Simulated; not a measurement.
# Single-point calculation, with input and output: CdHg₂Te₄

The run: single-point calculation of CdHg₂Te₄ (7 atoms in the cell). Method and program: DFT PBEsol, scalar-relativistic, plane waves, PAW, PAW set soft_1, no spin polarisation.

The structure derives from a Materials Project entry.

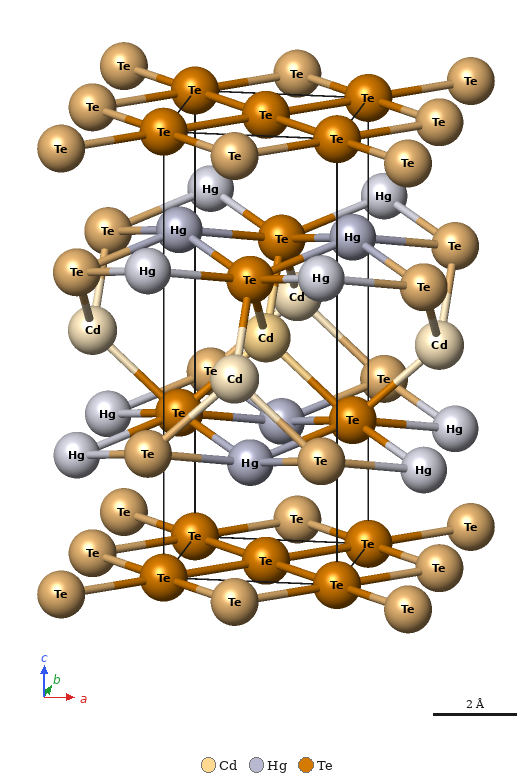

Figure 1. The input geometry (ball-and-stick view of the cell of the calculation, seen slightly off an axis; neighbours outside the cell are drawn fainter). An atom can appear more than once, as a periodic image.

### Input
```yaml
crystal:
  lattice:
    - [4.2592557919, 0.0, 0.0]
    - [0.0, 4.2592557919, 0.0]
    - [0.0, 0.0, 11.0934907093]
  atoms:
    - { symbol: Cd, position: [0.5, 0.5, 0.5] }
    - { symbol: Hg, position: [0.5, 0.0, 0.2662669071] }
    - { symbol: Hg, position: [0.0, 0.5, 0.7337330929] }
    - { symbol: Te, position: [0.5, 0.0, 0.6762385523] }
    - { symbol: Te, position: [0.0, 0.5, 0.3237614477] }
    - { symbol: Te, position: [0.5, 0.5, 0.0] }
    - { symbol: Te, position: [0.0, 0.0, 0.0] }
basis:
  ecutwfc: 420
kpoints:
  mp_grid: { grid: [10, 10, 4] }
hamiltonian:
  xc: pbesol
  pseudopotentials: { kind: paw, paw: { folder: soft_1 } }
scf:
  occupations: { method: gaussian, width: 0.15 }
output:
  forces: true
  stress: true
  eigenvalues: true
  write_density: true
  write_potential: true
  elf: true
  volumetric_format: npy
```

Command:
```bash
dft run input.yaml --threads 2 --pin off --max-ram 4096MiB --backend cpu --events-out ev --progress --plain --runs-dir out
```

### Output
```
Warning: [file] the record states the generating functional pbe (its physics header spells it `PBE`), which answers neither for hamiltonian.xc's functional nor for the pbesol family's — results may be inconsistent (PPs are generated against a specific XC)
Warning: [file] the record states the generating functional pbe (its physics header spells it `PBE`), which answers neither for hamiltonian.xc's functional nor for the pbesol family's — results may be inconsistent (PPs are generated against a specific XC)
Warning: [file] the record states the generating functional pbe (its physics header spells it `PBE`), which answers neither for hamiltonian.xc's functional nor for the pbesol family's — results may be inconsistent (PPs are generated against a specific XC)
Engine: dft, aarch64-unknown-linux-gnu
Pseudopotentials: kind: paw
Pseudopotential: Cd, paw, valence charge 20, recommended cutoff 420 eV (normal), [file]
Pseudopotential: Hg, paw, valence charge 20, recommended cutoff 420 eV (normal), [file]
Pseudopotential: Te, paw, valence charge 16, recommended cutoff 420 eV (normal), [file]
Functional definition: PBEsol
  exchange = pbesol_x
  correlation = pbesol_c
Crystal: 7 atoms, lattice volume = 201.250 Å³
Basis set: ecut = 420 eV, 3933 PW (Γ), exchange–correlation on 60×60×150 points (8 copies of the dense FFT grid, shifted against one another)
Bands: 75, of which v1, the nominal top of the filled ones, is band 62 counted from 1 (61 counted from 0)
Symmetry: 8 space group operations
Space group: P-4m2 (ITA 115), of the structure as read, at distance tolerance 5.9e-5 Å
k-points: 63 of 400 (time reversal used)
Non-local potential: Cd, projectors of the file, l = 0: 3, l = 1: 2, l = 2: 2, l = 3: 1
Non-local potential: Hg, projectors of the file, l = 0: 3, l = 1: 2, l = 2: 2, l = 3: 1
Non-local potential: Te, projectors of the file, l = 0: 2, l = 1: 2, l = 2: 2, l = 3: 1
PAW form: soft (Blöchl's): semilocal exchange-correlation on the pseudo side does not see the compensation charge
PAW frozen core: Cd, regenerated for the run's functional, and the local potential with it (the file was generated under x = pbe(κ = 0.804, μ = 0.2195149727645171), c = pbe(β = 0.06672455060314922))
PAW frozen core: Hg, regenerated for the run's functional, and the local potential with it (the file was generated under x = pbe(κ = 0.804, μ = 0.2195149727645171), c = pbe(β = 0.06672455060314922))
PAW frozen core: Te, regenerated for the run's functional, and the local potential with it (the file was generated under x = pbe(κ = 0.804, μ = 0.2195149727645171), c = pbe(β = 0.06672455060314922))
PAW one-centre angular grid: Cd, 590 points (default); XC on 64 Gauss nodes
PAW one-centre angular grid: Hg, 590 points (default); XC on 64 Gauss nodes
PAW one-centre angular grid: Te, 590 points (default); XC on 64 Gauss nodes
Initial density: superposition of atomic densities (chi_scale 0.1, normalization cell, long waves kept (reshape's long-wave potential 0.81 eV rms))
Initial wavefunctions: pseudopotential atomic-orbital guess
Functional: x = pbesol(κ = 0.804, μ = 0.12345679012345678), c = pbesol(β = 0.046)
SCF iter   1: F=—  HF=-63133.286927 eV  |F-HF|=—  |Δ(HF+E_count)|=         —  Δρ=3.41e-2  dr2=2.76e1  ethr=3.10e-3  ⟨swp⟩=8.6  Hψ=20198  notcnv=0  defer=31
preconditioner: auto → LDOS  [metal: Δε(μ)=0.057 eV  Ē_g=10.317 eV  σ=0.150 eV  W_gap=0.21  n_scr=56 (ndim 8)  ℏωp=20.3 eV  f_vac=0.027  D(μ)=2.96/eV (n_scr^D=16)  β→1.0]
SCF iter   2: F=—  HF=-63131.591764 eV  |F-HF|=—  |Δ(HF+E_count)|=    1.70e0  Δρ=3.21e-2  dr2=5.66e0  ethr=3.10e-3  ⟨swp⟩=3.8  Hψ=10191  notcnv=0  defer=381
SCF iter   3: F=—  HF=-63130.490747 eV  |F-HF|=—  |Δ(HF+E_count)|=    1.10e0  Δρ=7.07e-3  dr2=3.41e-1  ethr=3.10e-3  ⟨swp⟩=3.1  Hψ=8627  notcnv=0  defer=368
SCF iter   4: F=—  HF=-63130.441638 eV  |F-HF|=—  |Δ(HF+E_count)|=   4.91e-2  Δρ=1.32e-3  dr2=1.55e-2  ethr=2.75e-4  ⟨swp⟩=2.1  Hψ=6544  notcnv=0  defer=354
SCF iter   5: F=—  HF=-63130.439741 eV  |F-HF|=—  |Δ(HF+E_count)|=   1.90e-3  Δρ=5.14e-4  dr2=6.61e-4  ethr=1.25e-5  ⟨swp⟩=2.2  Hψ=6229  notcnv=0  defer=354
SCF iter   6: F=—  HF=-63130.439590 eV  |F-HF|=—  |Δ(HF+E_count)|=   1.51e-4  Δρ=1.40e-4  dr2=4.14e-5  ethr=5.33e-7  ⟨swp⟩=2.0  Hψ=8116  notcnv=0  defer=354
SCF iter   7: F=—  HF=-63130.439471 eV  |F-HF|=—  |Δ(HF+E_count)|=   1.19e-4  Δρ=5.90e-5  dr2=9.45e-6  ethr=3.34e-8  ⟨swp⟩=2.0  Hψ=8157  notcnv=0  defer=354
SCF iter   8: F=—  HF=-63130.439470 eV  |F-HF|=—  |Δ(HF+E_count)|=   1.59e-6  Δρ=1.13e-5  dr2=2.67e-7  ethr=7.62e-9  ⟨swp⟩=2.0  Hψ=8143  notcnv=0  defer=354
SCF iter   9: F=-63130.439470 eV  HF=-63130.439470 eV  |F-HF|=2.44e-9  |Δ(HF+E_count)|=   1.42e-8  Δρ=3.51e-6  dr2=2.19e-8  ethr=8.06e-11  ⟨swp⟩=18.9  Hψ=38734  notcnv=0
SCF 1 converged in 9 iterations: F = -63130.439470 eV  dr2 = 2.19e-8
  greatest PAW one-centre occupation: 1.000 electrons in one spin orbital (limit 2), on the Cd atom at site 0 (counted from 0), in its partial waves of l = 0
SCF converged after 9 iterations
Free energy (F): -63130.439470 eV
Harris-Foulkes:  -63130.439470 eV  (|F-HF|=2.44e-9)
Internal energy: -63130.404554 eV  (E = F + TS)
E sigma→0 (E₀):  -63130.422012 eV
Entropy (-TS):   -0.034915 eV (-4.988 meV/atom)
Fermi energy:    10.679010 eV
--- Per-component energies (eV) ---
  E_band       = -2321.589264
  E_kinetic    = 2282.023764
  E_local      = -15654.635650  (includes V_loc(G=0)·N_el)
  E_nonlocal   = 566.295740
  E_hartree    = 7317.909198
  E_xc         = -1060.288102
  E_vxc        = -1102.150368  (∫ρ·V_xc dr)
  E_paw        = -42025.329062  (= ΣΔE_a)
  E_vpaw       = -3048.948804  (= ΣTr[D̂ρ^β])
  E_aug_tail   = 0.001481  (compensation charges beyond the density's cutoff)
  E_ewald      = -14558.880549
  E_core_change = 2.498625  (= ΣΔE_core)
  E_smearing   = -0.034915  (= −TS)
  E_closure    = -0.000000  (closes the sum)
  Σ components = -63130.439470   (vs F -63130.439470, Δ=0.00e0)
--- Forces (eV/Å), atoms counted from 1 ---
  atom   1  Cd     0.00000000     0.00000000     0.00000000
  atom   2  Hg     0.00000000     0.00000000     0.00436969
  atom   3  Hg     0.00000000     0.00000000    -0.00436969
  atom   4  Te    -0.00000000     0.00000000    -0.01651539
  atom   5  Te     0.00000000     0.00000000     0.01651539
  atom   6  Te     0.00000000     0.00000000     0.00000000
  atom   7  Te    -0.00000000     0.00000000     0.00000000
  max |Σ_I F_I| component: 3.26e-18 eV/Å
--- Stress (GPa, compression-positive) ---
        0.139532       0.000000      -0.000000
        0.000000       0.139532       0.000000
       -0.000000       0.000000       0.111413
  P = ⅓ Tr σ = 0.1302 GPa (1.302 kbar)
--- Band table (eV; the first three rows and the last of 63) ---
  k-point 0: bands = ["-104.0475", "-104.0475", "-91.9196", "-53.0133", "-53.0027", "-53.0027", "-52.3556", "-52.3556", "-52.3478", "-52.3478", "-52.3382", "-52.3382", "-26.5083", "-26.4589", "-26.3728", "-26.3234", "-26.3085", "-26.3085", "-26.2775", "-26.2233", "-26.2233", "-26.1685", "-26.0840", "-26.0839", "-26.0754", "-26.0753", "-26.0458", "-26.0458", "-26.0059", "-26.0059", "-26.0023", "-26.0023", "-2.7309", "-1.1989", "-1.0035", "1.8929", "1.8929", "1.9828", "2.0142", "2.1537", "2.3849", "3.9540", "3.9812", "4.0791", "4.1294", "4.1333", "4.1468", "4.1468", "4.1850", "4.2440", "4.2440", "5.7545", "6.5193", "6.6937", "6.6937", "8.3229", "8.7934", "8.7934", "9.1676", "9.3120", "9.3120", "9.8401", "11.2390", "13.1517", "13.4476", "13.6195", "13.6195", "14.7587", "15.3706", "15.5710", "15.7102", "15.7102", "16.2495", "16.6229", "16.6229"]
  k-point 1: bands = ["-104.0475", "-104.0475", "-91.9196", "-53.0133", "-53.0027", "-53.0027", "-52.3556", "-52.3556", "-52.3478", "-52.3478", "-52.3382", "-52.3382", "-26.5083", "-26.4589", "-26.3728", "-26.3233", "-26.3085", "-26.3085", "-26.2775", "-26.2233", "-26.2233", "-26.1685", "-26.0840", "-26.0839", "-26.0754", "-26.0753", "-26.0458", "-26.0458", "-26.0059", "-26.0059", "-26.0023", "-26.0023", "-2.7292", "-1.2348", "-0.9674", "1.8929", "1.8929", "1.9892", "2.0147", "2.1537", "2.3839", "3.9410", "4.0021", "4.0651", "4.1293", "4.1334", "4.1556", "4.1556", "4.2149", "4.2341", "4.2341", "5.4667", "6.7010", "6.7010", "6.9680", "8.1376", "8.7453", "8.7453", "9.2467", "9.3601", "9.3601", "9.7405", "11.2391", "12.8643", "13.6193", "13.6193", "13.8203", "14.2548", "15.5556", "15.5556", "15.6327", "15.7550", "16.6638", "16.9178", "16.9178"]
  k-point 2: bands = ["-104.0475", "-104.0475", "-91.9196", "-53.0133", "-53.0027", "-53.0027", "-52.3556", "-52.3556", "-52.3478", "-52.3478", "-52.3382", "-52.3382", "-26.5083", "-26.4589", "-26.3728", "-26.3234", "-26.3085", "-26.3085", "-26.2775", "-26.2233", "-26.2233", "-26.1685", "-26.0840", "-26.0839", "-26.0754", "-26.0753", "-26.0458", "-26.0458", "-26.0059", "-26.0059", "-26.0023", "-26.0023", "-2.7274", "-1.2630", "-0.9391", "1.8929", "1.8929", "1.9957", "2.0153", "2.1537", "2.3829", "3.9332", "4.0333", "4.0370", "4.1293", "4.1334", "4.1673", "4.1673", "4.2212", "4.2212", "4.2481", "5.2730", "6.7083", "6.7083", "7.6351", "7.6392", "8.7033", "8.7033", "9.3830", "9.4019", "9.4019", "9.5745", "11.2392", "12.7801", "13.6190", "13.6190", "13.7594", "14.1944", "15.4426", "15.4426", "15.6340", "16.0023", "17.2394", "17.2394", "17.3450"]
  k-point 62: bands = ["-104.0475", "-104.0475", "-91.9196", "-53.0133", "-53.0029", "-53.0029", "-52.3558", "-52.3558", "-52.3478", "-52.3478", "-52.3384", "-52.3384", "-26.4544", "-26.4409", "-26.4076", "-26.3855", "-26.3100", "-26.3100", "-26.2478", "-26.2226", "-26.2226", "-26.1687", "-26.0813", "-26.0813", "-26.0761", "-26.0761", "-26.0463", "-26.0459", "-26.0063", "-26.0061", "-26.0013", "-26.0013", "-0.4928", "-0.4928", "-0.2676", "-0.2132", "1.9442", "2.0347", "2.1282", "2.1526", "2.1526", "3.8753", "3.9906", "4.0415", "4.0415", "4.0879", "4.1503", "4.3566", "4.3566", "4.6106", "4.6106", "4.7976", "4.7976", "5.8222", "6.7883", "7.0034", "7.4471", "7.4471", "7.5035", "8.8916", "8.8916", "9.1115", "9.6803", "12.0646", "13.5219", "13.5219", "15.2280", "15.2803", "15.3215", "15.3215", "15.5665", "15.5665", "16.2377", "19.1680", "19.3534"]
```

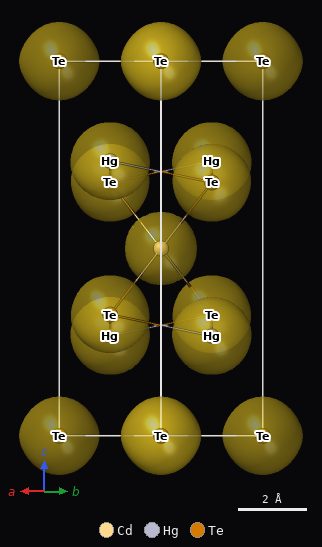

Figure 2. Isosurface of the valence charge density (pseudo) at 0.4 e/Å³ (yellow), seen along [110]. Sticks mark near contacts. The outline is the cell set on symmetry axes. At this value the density breaks into separate islands; it holds about 80 % of the electrons treated as valence (semicore included). It is pinched off along the Cd–Te (2.89 Å), Te–Te (3.01 Å) and Hg–Te (3.08 Å) contacts. On the grid the lowest density along these lines, outside the cores, is 0.29 e/Å³ (Cd–Te, 2.89 Å), 0.29 e/Å³ (Te–Te, 3.01 Å) and 0.23 e/Å³ (Hg–Te, 3.08 Å). In a PAW calculation such maps are meaningful between the atoms, not at the nuclei.

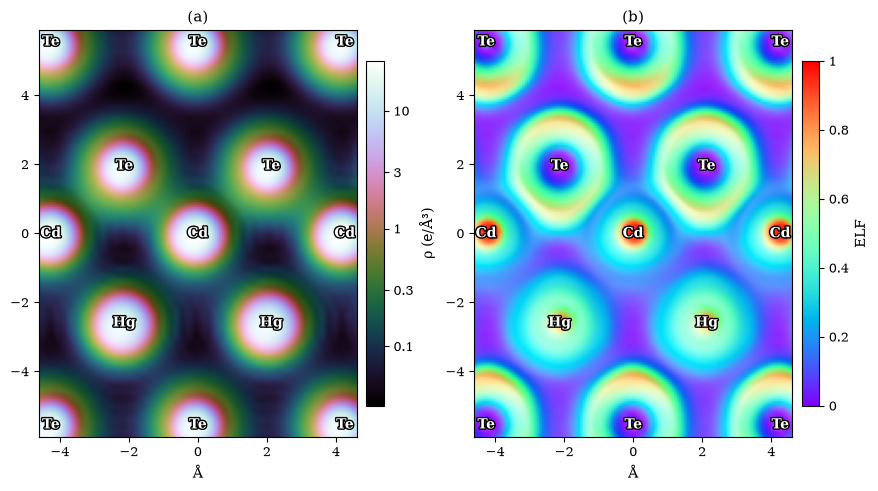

Figure 3. (a) valence electron density; (b) ELF on the (100) plane of the conventional cell. Atoms in the plane: Cd, Hg and Te. Cd–Te (2.89 Å): ρ is about 0.3 e/Å³ halfway; the ELF peaks at about 0.60 in the valence shell of Te, 1.2 Å from its nucleus, and drops to about 0.20 between the two atoms. Away from the nuclei the density in this plane falls to 0.03 e/Å³ at its lowest. The strong features right at Cd and Hg lie inside the PAW spheres (semicore, d or f shells) and say nothing about bonding.

### Results in brief

```json
{"quantity": "outcome", "value": "converged"}
{"quantity": "space group (tolerance 0.01 Å)", "value": "P-4m2 (115)"}
{"quantity": "electrons treated", "value": "124"}
{"quantity": "free energy", "value": "−63130.4395 eV"}
{"quantity": "Fermi energy", "value": "10.679 eV"}
{"quantity": "gap on the k-point mesh", "value": "none (metallic)"}
{"quantity": "pressure", "value": "0.13 GPa"}
{"quantity": "largest force (length of the vector)", "value": "0.017 eV/Å"}
{"quantity": "hardware", "value": "2 threads of Arm Neoverse N1, 98 GiB of memory available, shared host"}
{"quantity": "wall time", "value": "1.9 min (CPU time 3.8 min)"}
{"quantity": "peak memory", "value": "0.9 GiB"}
```

### Remarks

Warnings of the run: the PAW datasets were made with another functional. Spin–orbit coupling is left out, which matters for Hg.
